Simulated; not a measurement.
Single-point calculation, with input and output: PtTe$_{2}$ (part 1 of 2)

- system: PtTe$_{2}$ (P-3m1, 6 atoms in the cell)
- method: DFT LDA+U+J, scalar-relativistic, plane waves, PAW, U = 4 eV, J = 0.5 eV on Pt atom 3 d; U = 4 eV, J = 0.5 eV on Pt atom 6 d, spin-polarised

The structure derives from an entry of the Crystallography Open Database. It belongs to a series of runs on one base structure; here: ferromagnetic start, free, natural orbitals of the symmetric run filled by rank. Figures and captions count atoms from 1; the log counts them from 0 in places.

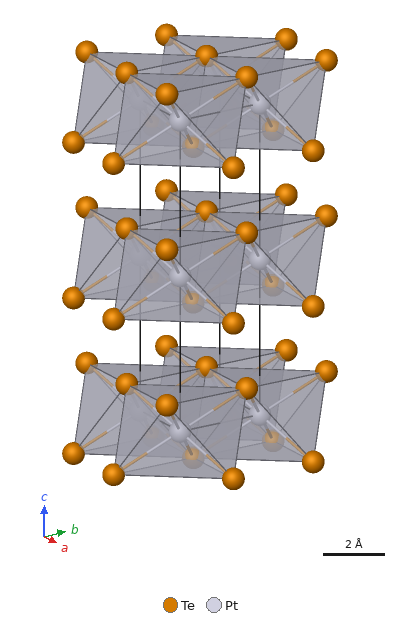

Figure 1. The structure as given in the input (polyhedral view of the cell of the calculation, seen slightly off an axis; polyhedra are completed across the faces of the cell).

Summary

```json
{"quantity": "outcome", "value": "converged"}
{"quantity": "space group (tolerance 0.01 Å)", "value": "P-3m1 (164)"}
{"quantity": "electrons treated", "value": "100"}
{"quantity": "free energy", "value": "−51798.3564 eV"}
{"quantity": "Fermi energy", "value": "13.561 eV"}
{"quantity": "gap on the k-point mesh", "value": "none (metallic)"}
{"quantity": "net moment of the cell", "value": "0.00 μB"}
{"quantity": "integrated absolute moment", "value": "0.00 μB"}
{"quantity": "pressure", "value": "1.19 GPa"}
{"quantity": "largest force (length of the vector)", "value": "0.619 eV/Å"}
{"quantity": "hardware", "value": "4 threads of Intel Xeon @ 2.50GHz (Skylake/Cascade Lake), 189 GiB of memory available, shared host"}
{"quantity": "wall time", "value": "76 s (CPU time 2.2 min)"}
{"quantity": "peak memory", "value": "0.82 GiB"}
```

Warnings of the run: starting moments were lost or changed; the typed occupations were not kept; the occupation matrices lower the symmetry. Spin–orbit coupling is left out, which matters for Pt.

Input file
```yaml
crystal:
  lattice:
    - [4.01799945, 0.0, 0.0]
    - [-2.00899973, 3.4796896, 0.0]
    - [0.0, 0.0, 10.42399866]
  atoms:
    - { symbol: Te, position: [0.3333333333, 0.6666666667, 0.125] }
    - { symbol: Te, position: [0.6666666667, 0.3333333333, 0.375] }
    - { symbol: Pt, position: [0.0, 0.0, 0.0], spin: 4.0 }
    - { symbol: Te, position: [0.3333333333, 0.6666666667, 0.625] }
    - { symbol: Te, position: [0.6666666667, 0.3333333333, 0.875] }
    - { symbol: Pt, position: [0.0, 0.0, 0.5], spin: 4.0 }
basis:
  ecutwfc: 420
  ecutrho_ratio: 4
kpoints:
  mp_grid: { grid: [6, 6, 2] }
hamiltonian:
  xc: lda
  hubbard:
    sites:
      - { site: 2, l: d, u: 4.0, j: 0.5, starting_ns: [{ spin: up, occupation_matrix: s2up }, { spin: down, occupation_matrix: s2down }] }
      - { site: 5, l: d, u: 4.0, j: 0.5, starting_ns: [{ spin: up, occupation_matrix: s5up }, { spin: down, occupation_matrix: s5down }] }
    occupation_matrices:
      s2up:
        matrix:
          - [0.97, 0.0, 0.0, 0.0, 0.0]
          - [0.0, 0.97, 0.0, 0.0, 0.0]
          - [0.0, 0.0, 0.97, 0.0, 0.0]
          - [0.0, 0.0, 0.0, 0.97, 0.0]
          - [0.0, 0.0, 0.0, 0.0, 0.97]
      s2down:
        matrix:
          - [0.02, 0.0, 0.0, 0.0, 0.0]
          - [0.0, 0.39551, 0.0, 0.0, -0.46446]
          - [0.0, 0.0, 0.02, 0.0, 0.0]
          - [0.0, 0.0, 0.0, 0.02, 0.0]
          - [0.0, -0.46446, 0.0, 0.0, 0.59449]
      s5up:
        matrix:
          - [0.97, 0.0, 0.0, 0.0, 0.0]
          - [0.0, 0.97, 0.0, 0.0, 0.0]
          - [0.0, 0.0, 0.97, 0.0, 0.0]
          - [0.0, 0.0, 0.0, 0.97, 0.0]
          - [0.0, 0.0, 0.0, 0.0, 0.97]
      s5down:
        matrix:
          - [0.02, 0.0, 0.0, 0.0, 0.0]
          - [0.0, 0.39551, 0.0, 0.0, -0.46446]
          - [0.0, 0.0, 0.02, 0.0, 0.0]
          - [0.0, 0.0, 0.0, 0.02, 0.0]
          - [0.0, -0.46446, 0.0, 0.0, 0.59449]
    ns_hold: { iters: 10 }
scf:
  occupations: { method: gaussian, width: 0.05 }
  lower_state_search: "off"
  max_iter: 150
output:
  forces: true
  stress: true
  eigenvalues: true
  populations: true
  hubbard: { sites: [{ site: 2, l: d }, { site: 5, l: d }] }
  write_density: true
  write_potential: true
  elf: true
  volumetric_format: npy
magnetization:
  spin_polarized: true
```

Run as:
```bash
dft run input.yaml --threads 4 --pin off --max-ram 6144MiB --backend cpu --events-out ev --progress --plain --runs-dir out
```

Log
```
Warning: crystal.symmetry: narrowed to the stabiliser of the occupation matrices — unitary ops 24 → 8; lowered by the specified shells (site 2, l: d), (site 5, l: d); largest admitted image defect 1.7e-9, smallest excluded 4.3e-1 — at a splitting's scale: the group the occupation matrices' own texture admits
Te: projections on atomic orbitals take those of the free atom [Kr] 4d10 5s2 5p4, of charge +0.00 (hamiltonian.pseudopotentials.projection_atoms); the dataset's partial waves leave at most 7.8e-6 of an orbital's norm unspanned inside its sphere
Pt: projections on atomic orbitals take those of the free atom [Kr 4d10 4f14] 5s2 5p6 5d9 6s1, of charge +0.00 (hamiltonian.pseudopotentials.projection_atoms); the dataset's partial waves leave at most 9.1e-5 of an orbital's norm unspanned inside its sphere
Engine: dft, x86_64-unknown-linux-gnu
Pseudopotentials: kind: paw
Pseudopotential: Te, paw, valence charge 16, recommended cutoff 420 eV (normal), Te.paw
Pseudopotential: Pt, paw, valence charge 18, recommended cutoff 420 eV (normal), Pt.paw
Functional definition: SPW92
  exchange = slater_x
  correlation = pw_c
Crystal: 6 atoms, lattice volume = 145.742 Å³
Basis set: ecut = 420 eV, 2855 PW (Γ)
Bands: 65, of which v1, the nominal top of the filled ones, is band 50 counted from 1 (49 counted from 0)
Symmetry: 8 space group operations
k-points: 26 of 72
Non-local potential: Te, projectors of the file, l = 0: 2, l = 1: 2, l = 2: 2, l = 3: 2
Non-local potential: Pt, projectors of the file, l = 0: 3, l = 1: 2, l = 2: 2, l = 3: 1
PAW form: soft (Blöchl's): semilocal exchange-correlation on the pseudo side does not see the compensation charge
PAW frozen core: Te, regenerated for the run's functional, and the local potential with it (the file was generated under x = pbe(κ = 0.804, μ = 0.2195149727645171), c = pbe(β = 0.06672455060314922))
PAW frozen core: Pt, regenerated for the run's functional, and the local potential with it (the file was generated under x = pbe(κ = 0.804, μ = 0.2195149727645171), c = pbe(β = 0.06672455060314922))
PAW one-centre angular grid: Te, 590 points (default); XC on 64 Gauss nodes
PAW one-centre angular grid: Pt, 590 points (default); XC on 64 Gauss nodes
Initial density: superposition of atomic densities (chi_scale 0.1, normalization cell)
Starting moments: Σ|m| = 8 μB on 2 of 6 sites
Initial wavefunctions: pseudopotential atomic-orbital guess
Functional: x = slater, c = lda
SCF iter   1: F=—  HF=-51787.494976 eV  |F-HF|=—  |Δ(HF+E_count)|=         —  Δρ=1.09e-1 (↑1.09e-1 ↓6.68e-2)  dr2=7.68e0  dr2_m=9.39e0  M=1.825 μB ∫|m|=3.090 μB  β_m=0.30  ethr=3.10e-3  ⟨swp⟩=8.2  Hψ=14314  notcnv=0  defer=26
preconditioner: auto → Kerker (q_TF=auto, 2.562 Å⁻¹)  [metal: Δε(μ)=0.024 eV  Ē_g=10.760 eV  σ=0.050 eV  W_gap=0.26  n_scr=50 (ndim 8)  ℏωp=20.4 eV  f_vac=0.006  D(μ)=4.49/eV (n_scr^D=36)]
spin=Collinear: Kerker preconditioning applied to the charge; magnetization (m = ρ↑ − ρ↓) channel mixes plain (no charge-response kernel on spin).
SCF iter   2: F=—  HF=-51787.415863 eV  |F-HF|=—  |Δ(HF+E_count)|=   7.91e-2  Δρ=7.53e-2 (↑7.53e-2 ↓6.19e-2)  dr2=1.10e0  dr2_m=5.96e0  M=0.979 μB ∫|m|=2.497 μB  β_m=0.30  ethr=3.10e-3  ⟨swp⟩=2.4  Hψ=4565  notcnv=0  defer=424
SCF iter   3: F=—  HF=-51787.897412 eV  |F-HF|=—  |Δ(HF+E_count)|=   4.82e-1  Δρ=5.12e-2 (↑4.98e-2 ↓5.12e-2)  dr2=1.81e-1  dr2_m=3.32e0  M=0.799 μB ∫|m|=2.171 μB  β_m=0.30  ethr=1.10e-3  ⟨swp⟩=2.1  Hψ=4089  notcnv=0  defer=451
SCF iter   4: F=—  HF=-51788.261356 eV  |F-HF|=—  |Δ(HF+E_count)|=   3.64e-1  Δρ=3.77e-2 (↑3.47e-2 ↓3.77e-2)  dr2=6.48e-2  dr2_m=1.75e0  M=0.742 μB ∫|m|=2.030 μB  β_m=0.30  ethr=1.81e-4  ⟨swp⟩=2.2  Hψ=4468  notcnv=0  defer=452
SCF iter   5: F=—  HF=-51788.453696 eV  |F-HF|=—  |Δ(HF+E_count)|=   1.92e-1  Δρ=2.61e-2 (↑2.60e-2 ↓2.61e-2)  dr2=1.10e-2  dr2_m=9.04e-1  M=0.711 μB ∫|m|=1.970 μB  β_m=0.30  ethr=6.48e-5  ⟨swp⟩=1.5  Hψ=3771  notcnv=0  defer=458
SCF iter   6: F=—  HF=-51788.558141 eV  |F-HF|=—  |Δ(HF+E_count)|=   1.04e-1  Δρ=1.94e-2 (↑1.94e-2 ↓1.80e-2)  dr2=5.34e-3  dr2_m=4.67e-1  M=0.701 μB ∫|m|=1.926 μB  β_m=0.30  ethr=1.10e-5  ⟨swp⟩=3.0  Hψ=6146  notcnv=0  defer=458
SCF iter   7: F=—  HF=-51788.611458 eV  |F-HF|=—  |Δ(HF+E_count)|=   5.33e-2  Δρ=1.38e-2 (↑1.35e-2 ↓1.38e-2)  dr2=5.68e-4  dr2_m=2.49e-1  M=0.697 μB ∫|m|=1.852 μB  β_m=0.30  ethr=5.34e-6  ⟨swp⟩=1.5  Hψ=4403  notcnv=0  defer=458
Mixer restart at iter 7: flushing history
spin-set hold released at iteration 7 (site moments contracting): the magnetisation degrees of freedom join the quasi-Newton model from the next iteration; the mixer history was flushed
SCF iter   8: F=—  HF=-51788.640389 eV  |F-HF|=—  |Δ(HF+E_count)|=   2.89e-2  Δρ=1.01e-2 (↑9.77e-3 ↓1.01e-2)  dr2=6.75e-4  dr2_m=1.32e-1  M=0.696 μB ∫|m|=1.808 μB  β_m=0.65  ethr=5.68e-7  ⟨swp⟩=2.1  Hψ=4696  notcnv=0  defer=458
SCF iter   9: F=—  HF=-51788.673000 eV  |F-HF|=—  |Δ(HF+E_count)|=   3.26e-2  Δρ=2.50e-4 (↑2.50e-4 ↓2.47e-4)  dr2=1.35e-4  dr2_m=6.15e-5  M=0.694 μB ∫|m|=1.690 μB  β_m=0.76  ethr=5.68e-7  ⟨swp⟩=3.0  Hψ=6243  notcnv=0  defer=458
SCF iter  10: F=—  HF=-51788.673028 eV  |F-HF|=—  |Δ(HF+E_count)|=   2.76e-5  Δρ=1.00e-4 (↑8.07e-5 ↓1.00e-4)  dr2=5.81e-5  dr2_m=7.33e-6  M=0.695 μB ∫|m|=1.686 μB  β_m=0.88  ethr=1.35e-7  ⟨swp⟩=2.2  Hψ=4125  notcnv=0  defer=458
SCF iter  11: F=—  HF=-51788.673013 eV  |F-HF|=—  |Δ(HF+E_count)|=   1.47e-5  Δρ=4.01e-5 (↑2.66e-5 ↓4.01e-5)  dr2=9.52e-6  dr2_m=1.51e-7  M=0.695 μB ∫|m|=1.685 μB  β_m=0.88  ethr=5.81e-8  ⟨swp⟩=2.0  Hψ=3683  notcnv=0  defer=458
Mixer restart at iter 11: flushing history
SCF iter  12: F=—  HF=-51788.682649 eV  |F-HF|=—  |Δ(HF+E_count)|=         —  Δρ=3.76e-5 (↑3.76e-5 ↓3.39e-5)  dr2=1.63e-5  dr2_m=5.25e-7  M=0.695 μB ∫|m|=1.684 μB  β_m=0.88  ethr=9.52e-9  ⟨swp⟩=2.0  Hψ=3569  notcnv=0  defer=458
SCF iter  13: F=—  HF=-51797.975137 eV  |F-HF|=—  |Δ(HF+E_count)|=    9.29e0  Δρ=2.03e-2 (↑2.45e-3 ↓2.03e-2)  dr2=9.68e-1  dr2_m=1.61e-1  M=0.303 μB ∫|m|=0.684 μB  β_m=0.29  ethr=9.52e-9  ⟨swp⟩=5.1  Hψ=8539  notcnv=0  defer=458
SCF iter  14: F=—  HF=-51798.099340 eV  |F-HF|=—  |Δ(HF+E_count)|=   1.24e-1  Δρ=1.43e-2 (↑4.31e-3 ↓1.43e-2)  dr2=3.62e-1  dr2_m=1.10e-1  M=0.208 μB ∫|m|=0.579 μB  β_m=0.45  ethr=9.52e-9  ⟨swp⟩=5.0  Hψ=11279  notcnv=0  defer=484
SCF iter  15: F=—  HF=-51798.218967 eV  |F-HF|=—  |Δ(HF+E_count)|=   1.20e-1  Δρ=5.48e-3 (↑3.87e-3 ↓5.48e-3)  dr2=2.88e-2  dr2_m=2.73e-2  M=0.128 μB ∫|m|=0.360 μB  β_m=0.96  ethr=9.52e-9  ⟨swp⟩=5.4  Hψ=10642  notcnv=0  defer=484
SCF iter  16: F=—  HF=-51798.356525 eV  |F-HF|=—  |Δ(HF+E_count)|=   1.38e-1  Δρ=5.29e-4 (↑5.04e-4 ↓5.29e-4)  dr2=1.54e-3  dr2_m=1.05e-4  M=0.010 μB ∫|m|=0.012 μB  β_m=0.98  ethr=9.52e-9  ⟨swp⟩=4.9  Hψ=10580  notcnv=0  defer=477
SCF iter  17: F=—  HF=-51798.356383 eV  |F-HF|=—  |Δ(HF+E_count)|=   1.42e-4  Δρ=1.34e-4 (↑7.19e-5 ↓1.34e-4)  dr2=7.26e-5  dr2_m=6.35e-6  M=0.003 μB ∫|m|=0.004 μB  β_m=0.99  ethr=9.52e-9  ⟨swp⟩=3.3  Hψ=7163  notcnv=0  defer=469
SCF iter  18: F=—  HF=-51798.356381 eV  |F-HF|=—  |Δ(HF+E_count)|=   2.46e-6  Δρ=3.32e-5 (↑3.00e-5 ↓3.32e-5)  dr2=1.31e-5  dr2_m=1.46e-7  M=0.000 μB ∫|m|=0.001 μB  β_m=0.99  ethr=9.52e-9  ⟨swp⟩=2.0  Hψ=5518  notcnv=0  defer=469
SCF iter  19: F=—  HF=-51798.356378 eV  |F-HF|=—  |Δ(HF+E_count)|=   2.65e-6  Δρ=1.19e-5 (↑1.15e-5 ↓1.19e-5)  dr2=2.61e-6  dr2_m=7.25e-9  M=-0.000 μB ∫|m|=0.000 μB  β_m=1.00  ethr=9.52e-9  ⟨swp⟩=2.0  Hψ=5093  notcnv=0  defer=469
SCF iter  20: F=—  HF=-51798.356378 eV  |F-HF|=—  |Δ(HF+E_count)|=   5.93e-7  Δρ=4.49e-6 (↑3.97e-6 ↓4.49e-6)  dr2=2.59e-7  dr2_m=4.80e-9  M=-0.000 μB ∫|m|=0.000 μB  β_m=1.00  ethr=2.61e-9  ⟨swp⟩=2.0  Hψ=3838  notcnv=0  defer=469
iter 21 did not close the SCF: its close was put off for a magnetic moment that had not settled (scf_convergence_deferred on its scf_iter line)
SCF iter  21: F=-51798.356378 eV  HF=-51798.356378 eV  |F-HF|=1.79e-9  |Δ(HF+E_count)|=   3.71e-8  Δρ=9.70e-7 (↑9.33e-7 ↓9.70e-7)  dr2=9.33e-9  dr2_m=1.17e-10  M=-0.000 μB ∫|m|=0.000 μB  β_m=1.00  ethr=1.00e-10  ⟨swp⟩=13.9  Hψ=24931  notcnv=0
SCF iter  22: F=-51798.356378 eV  HF=-51798.356378 eV  |F-HF|=2.18e-10  |Δ(HF+E_count)|=  6.40e-10  Δρ=3.48e-7 (↑3.45e-7 ↓3.48e-7)  dr2=1.27e-9  dr2_m=1.36e-11  M=0.000 μB ∫|m|=0.000 μB  ethr=9.33e-12  ⟨swp⟩=5.8  Hψ=15740  notcnv=0
WARN: the starting moments were not kept: the SCF closed with an absolute magnetisation of 5.7e-6 μB, where they sum to 8 μB in size (2 sites). That is at most 0.1 of that sum. Measured as dr2_m measures the in/out step, that magnetisation stands 2.6e-12 eV from none, at or under the dr2_threshold of 1.0e-7 eV: it is no larger than a step whose dr2_m would equal this threshold. The system may hold no moment; this SCF shows only that its start led to no more than that. To try another start: raise the starting moments (crystal.atoms[].spin, magnetization.per_species, magnetization.initial_magnetization, or on a non-collinear deck that types none of these the spinor_matrix: blocks that start its atoms; where the total moment is fixed, keep their sum and leave initial_magnetization as it is; typed ones take the place of any that the run laid by itself, positive ones on a crystal's lanthanoids without a Hubbard term where scf.initial_density.shell_occupations: [] is typed) or, if the notice of its spin-set hold's release reads "site moments contracting" or "site moments show no strong build", lengthen the hold (scf.mixing.spin_hold: { on: { confirm: 4 } }). Each may lead to a state that holds a moment. A second SCF, from the converged charge density, with the starting moments and any scf.initial_density.shell_occupations laid on it anew, would have followed, and was not run: the deck does not ask for one (magnetization.retry_lost_moments is false, the default). To let it run, set magnetization.retry_lost_moments: true and run the deck again, where that key's refused combinations let it; where memory then withholds it, that run's warning says so.
WARN: hamiltonian.hubbard: on 2 of 4 specified blocks the occupation matrix of this SCF's result fails the test of the specified filling. At site 2 ↓ (sites count from 0 in the list of atoms of the cell that this SCF solves) the least filled combination of the orbitals specified full has occupation 0.978, and the fullest combination of the orbitals specified empty has occupation 0.978; the filling counts as kept where the first is at least 0.75 and exceeds the second by more than 0.25. The same holds at site 5 ↓. The state of this SCF's result may not hold the specified filling, though these bounds can also misjudge a state that does. This warning does not say which state is lower in energy, or whether the specified filling is a self-consistent state at all; see hamiltonian.hubbard.sites[].starting_ns, Limitations, and scf.initial_density.shell_occupations in the input reference
SCF 1 converged in 22 iterations: F = -51798.356378 eV  dr2 = 1.27e-9
  greatest PAW one-centre occupation: 1.000 electrons in one spin orbital (limit 2), on the Pt atom at site 5 (counted from 0), in its partial waves of l = 0
```

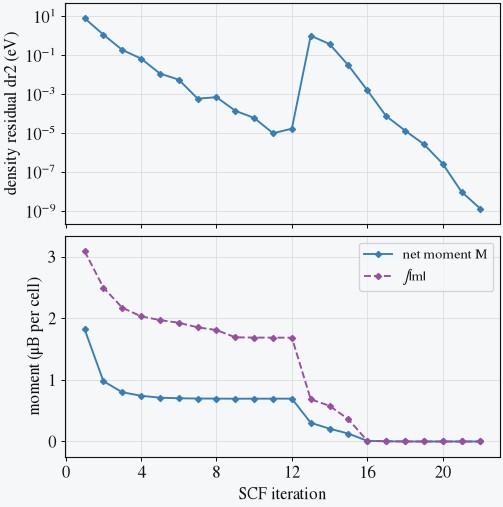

Figure 2. Convergence of the self-consistent field: density residual dr2 and magnetic moment against the SCF iteration. The residual comes down, with one marked jump up, by a factor of about 6 × 10⁴, at step 13. The net moment goes from 1.8 to 0.0 μB per cell, and ∫|m| falls to zero.
